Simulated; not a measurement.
# Run report: WS$_{2}$, geometry relaxation (part 2 of 2)

The same run, continued: WS$_{2}$ (slab, 3 atoms in the cell); DFT PBE+D3(BJ), scalar-relativistic, plane waves, PAW, no spin polarisation; cutoff 420 eV, 12×12×1 k-mesh, Gaussian smearing of 0.05 eV. The structure derives from a Materials Project entry. It belongs to a series of runs on one base structure; here: sheet relaxed with its cell in the plane.

Geometry of the input (Å; fractional positions):
```
3.1832  0.0000  0.0000
-1.5916  2.7567  0.0000
0.0000  0.0000  21.1182
S  0.3333  0.6667  0.4262
W  0.6667  0.3333  0.5000
S  0.3333  0.6667  0.5738
```

## The program's output, continued
```
relax step   3: F+E_penalty+E_count = -12192.35974843 eV  Δ(F+E_penalty+E_count) = -7.091e-3 eV  max|allowed force component| = 2.722e-3 eV/Å  Δτ_max = 0.0167 Å  P = -0.026 GPa  Ω = 182.685 Å³  energy of the carried Pulay correction = +1.342e-4 eV  fix = [c, alpha, beta]  reactions: c -0.011 GPa  (10 SCF iters, accepted)
Initial wavefunctions: pseudopotential atomic-orbital guess (no wavefunctions were taken with the density)
iter 1 solved again at ethr=3.29e-7 eV; its pass at ethr=3.10e-3 eV (dr2=8.57e-5 eV) is discarded
SCF iter   1: F=—  HF=-12192.359642 eV  |F-HF|=—  |Δ(HF+E_count)|=         —  Δρ=1.26e-5  dr2=4.15e-8  ethr=3.29e-7  p=-0.000 e·Å  D=-1.28e-7 V/Å  ΔV_dip=0.00 eV  dr2_dipole=6.13e-13  V_vac-E_F(+/−)=4.73/4.73 eV  ⟨swp⟩=4.1  Hψ=3465  notcnv=0
efield: sawtooth ramp at fractional position 0.9800 (handed on by an earlier solve), width 0.0400; the density the first Hamiltonian is built on has a dipole p = -0.000 e·Å; the dipole correction subtracts the counter field D = -1.28e-7 V/Å, which shifts the + side's vacuum level by +0.00 eV against the − side's; the planar-averaged density in the ramp window peaks in size at 1.7e-6 e/Å³
eigensolver tolerance schedule: the retry pair's looser diagonalisation over-reported the residual by 2065.48 of it (diagonalisation noise at 0.28 of the residual, at the tolerance the schedule requests for it); recorded, not acted on — ethr = c·dr2/N_el stays at c = 1.0e-1
preconditioner: auto → none  [insulator: Δε(μ)=1.915 eV  Ē_g=8.770 eV  σ=0.050 eV  W_gap=1.00  n_scr=12 (ndim 8)  ℏωp=11.7 eV  f_vac=0.678  D(μ)=0.00/eV (n_scr^D=0)  ε∞_Penn≈2.8]
SCF iter   2: F=—  HF=-12192.359622 eV  |F-HF|=—  |Δ(HF+E_count)|=   1.95e-5  Δρ=6.09e-6  dr2=9.58e-9  ethr=1.59e-10  p=0.000 e·Å  D=4.23e-7 V/Å  ΔV_dip=-0.00 eV  dr2_dipole=6.21e-13  V_vac-E_F(+/−)=4.73/4.73 eV  ⟨swp⟩=3.9  Hψ=811  notcnv=0
SCF iter   3: F=—  HF=-12192.359622 eV  |F-HF|=—  |Δ(HF+E_count)|=   9.57e-9  Δρ=1.83e-6  dr2=2.25e-8  ethr=3.68e-11  p=0.000 e·Å  D=1.58e-6 V/Å  ΔV_dip=-0.00 eV  dr2_dipole=1.38e-10  V_vac-E_F(+/−)=4.73/4.73 eV  ⟨swp⟩=2.0  Hψ=570  notcnv=0  recentre
SCF iter   4: F=—  HF=-12192.359622 eV  |F-HF|=—  |Δ(HF+E_count)|=   3.41e-9  Δρ=6.44e-7  dr2=1.10e-9  ethr=3.68e-11  p=-0.000 e·Å  D=-1.11e-6 V/Å  ΔV_dip=0.00 eV  dr2_dipole=1.11e-10  V_vac-E_F(+/−)=4.73/4.73 eV  ⟨swp⟩=2.0  Hψ=454  notcnv=0
SCF iter   5: F=—  HF=-12192.359622 eV  |F-HF|=—  |Δ(HF+E_count)|=  1.89e-10  Δρ=4.10e-7  dr2=2.13e-9  ethr=4.23e-12  p=0.000 e·Å  D=3.47e-6 V/Å  ΔV_dip=-0.00 eV  dr2_dipole=5.27e-10  V_vac-E_F(+/−)=4.73/4.73 eV  ⟨swp⟩=2.4  Hψ=480  notcnv=0
SCF iter   6: F=—  HF=-12192.359622 eV  |F-HF|=—  |Δ(HF+E_count)|=  2.27e-10  Δρ=2.11e-7  dr2=4.71e-11  ethr=4.23e-12  p=0.000 e·Å  D=7.02e-7 V/Å  ΔV_dip=-0.00 eV  dr2_dipole=6.45e-12  V_vac-E_F(+/−)=4.73/4.73 eV  ⟨swp⟩=2.0  Hψ=378  notcnv=0
SCF iter   7: F=-12192.359622 eV  HF=-12192.359622 eV  |F-HF|=0.00e0  |Δ(HF+E_count)|=  2.73e-11  Δρ=4.05e-8  dr2=1.11e-12  ethr=1.00e-12  p=0.000 e·Å  D=3.72e-7 V/Å  ΔV_dip=-0.00 eV  dr2_dipole=3.28e-15  V_vac-E_F(+/−)=4.73/4.73 eV  ⟨swp⟩=9.1  Hψ=2035  notcnv=0
SCF 4 converged in 7 iterations: F = -12192.359622 eV  dr2 = 1.11e-12
relax step   4: F+E_penalty+E_count = -12192.35962219 eV  Δ(F+E_penalty+E_count) = +1.262e-4 eV  max|allowed force component| = 2.663e-3 eV/Å  Δτ_max = 0.0000 Å  P = -0.026 GPa  Ω = 182.685 Å³  fix = [c, alpha, beta]  reactions: c -0.011 GPa  stress off target by 3.40e-2 GPa on what of the cell is left free  SCF on the basis re-selected at this cell (its energy is not comparable with the rows above)  (7 SCF iters)
```

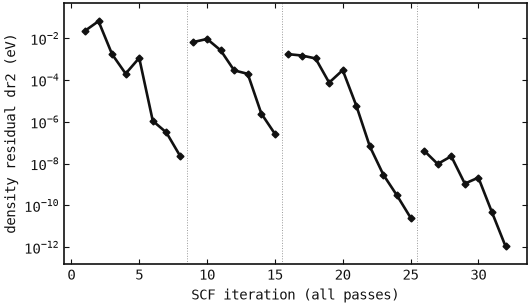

*Convergence of the self-consistent field: density residual dr2 against the SCF iteration. The dotted lines part the SCF passes of the relaxation: geometry steps, rejected trials and re-solves on a re-selected basis.*

The passes take 8, 7, 10 and 7 iterations.

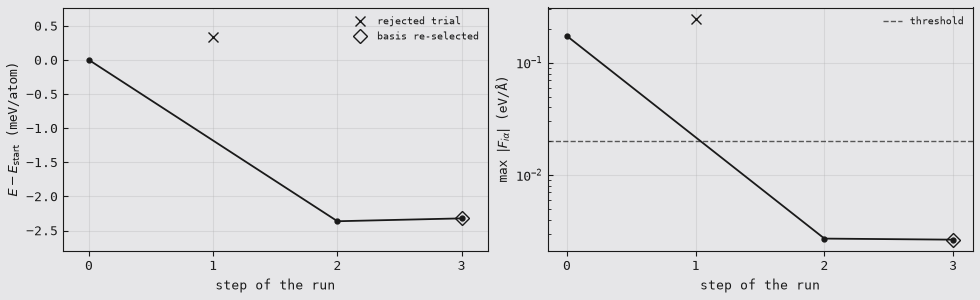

*Progress of the relaxation, step by step (the first geometry is step 0 here and step 1 in the log).*

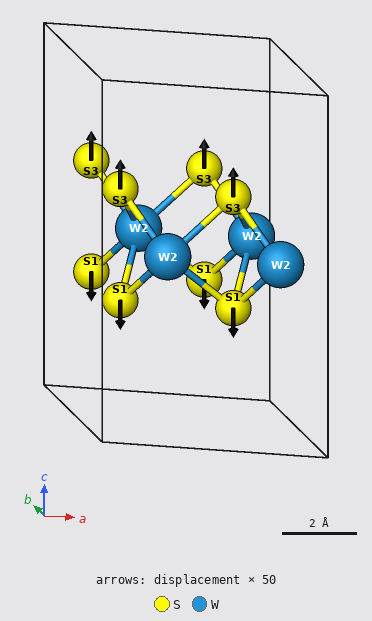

*The starting structure with the displacements (without the part carried along by the change of the cell) as black arrows, magnified 50 times (ball-and-stick view of the 2 × 2 repeat of the cell, with the vacuum cut short, seen slightly off an axis).*

The energy falls by 2.4 meV per atom in 2 geometry steps. Largest force component: 0.17 eV/Å at the start, 0.0027 eV/Å at the end. The line search rejected the trial step at point 1 (counted from 0) and went back. The largest moves relative to the cell, 0.017 Å, are those of S1 and S3. W stays in place. In the plane the drawn cell goes a 6.366 → 6.321 Å (−0.7 %), b 6.366 → 6.321 Å (−0.7 %). A last SCF at the same geometry on a re-selected plane-wave basis shifts the energy by +0.0 meV per atom. (Atoms are counted from 1 in the order of the input.)

```
basis re-selected at this cell: Δ(F+E_penalty+E_count) = +1.262e-4 eV, ΔP = -0.000 GPa vs the last step (what re-selecting the basis moved, of the pressure what is left beyond the Pulay correction that the steps carried, after the strain that the cell walked since its last selection, with what the two solves' SCF thresholds leave and, on support functions, any second-order correction that the steps lacked; it is no measure of the basis error at this ecutwfc). This SCF's stress stands 3.40e-2 GPa from its target on what of the cell is left free (relax.cell.stress_tol is 5.00e-2 GPa) and its largest allowed force component is 2.66e-3 eV/Å (relax.f_tol is 2.00e-2 eV/Å): within both
SCF converged after 7 iterations
Free energy (F): -12192.359622 eV
Harris-Foulkes:  -12192.359622 eV  (|F-HF|=0.00e0)
Internal energy: -12192.359622 eV  (E = F + TS)
E sigma→0 (E₀):  -12192.359622 eV
Fermi energy:    0.159262 eV
Dipole field:    D = 0.000000 V/Å  (p = 0.000000 e·Å, saw-weighted, corrected)
Work function:   Φ+ = 4.7302 eV   Φ− = 4.7302 eV
Levels:          The Fermi level and band energies are counted from a zero that moves with the ramp; work functions are not
--- Per-component energies (eV) ---
  E_band       = -494.974394
  E_kinetic    = 666.254765
  E_local      = -17194.013352  (includes V_loc(G=0)·N_el)
  E_nonlocal   = 57.288830
  E_hartree    = 8262.760316
  E_xc         = -462.103375
  E_vxc        = -414.936057  (∫ρ·V_xc dr)
  E_paw        = -9763.125361  (= ΣΔE_a)
  E_vpaw       = -135.089131  (= ΣTr[D̂ρ^β])
  E_aug_tail   = -0.000062  (compensation charges beyond the density's cutoff)
  E_efield     = 0.000000  (sawtooth field / dipole correction)
  E_vefield    = 0.000000  (∫n·V_field dr)
  E_ewald      = 6241.508755
  E_disp       = -0.930138  (pairwise vdW)
  E_smearing   = -0.000000  (= −TS)
  E_closure    = -0.000000  (closes the sum)
  Σ components = -12192.359622   (vs F -12192.359622, Δ=0.00e0)
--- Forces (eV/Å), atoms counted from 1 ---
  atom   1  S     -0.00000000     0.00000000     0.00240517
  atom   2  W      0.00000000    -0.00000000     0.00025803
  atom   3  S     -0.00000000     0.00000000    -0.00266305
  max |Σ_I F_I| component: 1.50e-7 eV/Å
--- Stress (GPa, compression-positive) ---
       -0.034001       0.000000      -0.000000
        0.000000      -0.034001      -0.000000
       -0.000000      -0.000000      -0.011310
  P = ⅓ Tr σ = -0.0264 GPa (-0.264 kbar)
--- Band table (eV; the first three rows and the last of 19) ---
  k-point 0: bands = ["-74.7295", "-39.0234", "-38.8468", "-38.8468", "-15.6244", "-13.9911", "-7.2146", "-3.6144", "-3.6144", "-2.9877", "-2.3676", "-2.3676", "-0.9268", "2.1386", "2.1386", "2.2714", "2.2714"]
  k-point 1: bands = ["-74.7283", "-39.0190", "-38.8714", "-38.8526", "-15.5072", "-13.9473", "-7.0738", "-3.9182", "-3.4992", "-3.3593", "-2.5521", "-2.2042", "-0.9763", "1.9752", "2.0362", "2.1674", "2.3547"]
  k-point 2: bands = ["-74.7249", "-39.0068", "-38.9381", "-38.8681", "-15.1730", "-13.8228", "-6.6950", "-4.6205", "-4.0012", "-3.1821", "-2.9815", "-2.2199", "-1.2193", "1.5450", "1.9444", "2.0477", "2.8476"]
  k-point 18: bands = ["-74.7087", "-39.1134", "-39.0787", "-38.9485", "-13.1101", "-13.0371", "-6.6188", "-6.1957", "-5.3232", "-4.6930", "-4.0837", "-3.2246", "-0.7984", "1.1169", "2.4966", "3.2705", "4.8348"]
--- Relaxed structure (3 steps of the walk, 2 accepted, 1 SCFs on fresh bases) ---
  F+E_penalty+E_count = -12192.35962219 eV   max|allowed force component| = 2.663e-3 eV/Å   (the final SCF, on the basis selected at the relaxed cell)
  cell:  # Å, volume = 182.6855 Å³
    - [3.160519860079752, 0.0, -3.6801660126209483e-81]
    - [-1.580259930039876, 2.737090487994305, -5.150147583726013e-81]
    - [-2.4415106844633256e-80, -5.3549089336317246e-80, 21.1181715324]
  atoms:
    - { symbol: S, position: [0.3333333333333333, 0.6666666666666666, 0.42538066922148177] }
    - { symbol: W, position: [0.6666666666666665, 0.33333333333333326, 0.4999980012056774] }
    - { symbol: S, position: [0.3333333333333333, 0.6666666666666666, 0.5746160795728408] }
```

## Trajectory as extended XYZ (Å, eV, eV/Å), 4 frames, from step=1 to step=4
```
3
Lattice="3.1832 0.0000 0.0000 -1.5916 2.7567 0.0000 0.0000 0.0000 21.1182" Properties=species:S:1:pos:R:3:forces:R:3 step=1 energy=-12192.35266 pressure_GPa=-0.16
S     0.0000    1.8378    9.0000    0.0000   0.0000  -0.1726
W     1.5916    0.9189   10.5590    0.0000   0.0000   0.0036
S     0.0000    1.8378   12.1182    0.0000   0.0000   0.1689
3
Lattice="3.1367 0.0000 0.0000 -1.5683 2.7164 0.0000 0.0000 0.0000 21.1182" Properties=species:S:1:pos:R:3:forces:R:3 step=2 energy=-12192.35164 pressure_GPa=0.03 accepted=F
S     0.0000    1.8110    8.9623    0.0000   0.0000   0.2471
W     1.5683    0.9055   10.5591    0.0000   0.0000  -0.0011
S     0.0000    1.8110   12.1558    0.0000   0.0000  -0.2459
3
Lattice="3.1605 0.0000 0.0000 -1.5803 2.7371 0.0000 0.0000 0.0000 21.1182" Properties=species:S:1:pos:R:3:forces:R:3 step=3 energy=-12192.35975 pressure_GPa=-0.03
S     0.0000    1.8247    8.9833    0.0000   0.0000   0.0025
W     1.5803    0.9124   10.5590    0.0000   0.0000   0.0003
S     0.0000    1.8247   12.1348    0.0000   0.0000  -0.0027
3
Lattice="3.1605 0.0000 0.0000 -1.5803 2.7371 0.0000 0.0000 0.0000 21.1182" Properties=species:S:1:pos:R:3:forces:R:3 step=4 energy=-12192.35962 pressure_GPa=-0.03
S     0.0000    1.8247    8.9833    0.0000   0.0000   0.0024
W     1.5803    0.9124   10.5590    0.0000   0.0000   0.0003
S     0.0000    1.8247   12.1348    0.0000   0.0000  -0.0027
```

## Results in brief

| quantity | value |
| --- | --- |
| outcome | converged |
| electrons treated | 26 |
| free energy | −12192.3596 eV |
| vacuum level above the Fermi level, top face | 4.73 eV |
| vacuum level above the Fermi level, bottom face | 4.73 eV |
| Fermi energy | 0.159 eV |
| gap on the k-point mesh | 1.92 eV |
| final volume | 182.69 Å³ |
| vacuum level above the Fermi level (upper face) | 4.73 eV |
| largest force (length of the vector) at the end | 0.003 eV/Å |
| hardware | 4 threads of Arm Neoverse V2, 24 GiB of memory available, shared host |
| wall time | 7.2 s (CPU time 27 s) |
| peak memory | 0.45 GiB |

## Notes

Spin–orbit coupling is left out, which matters for W.
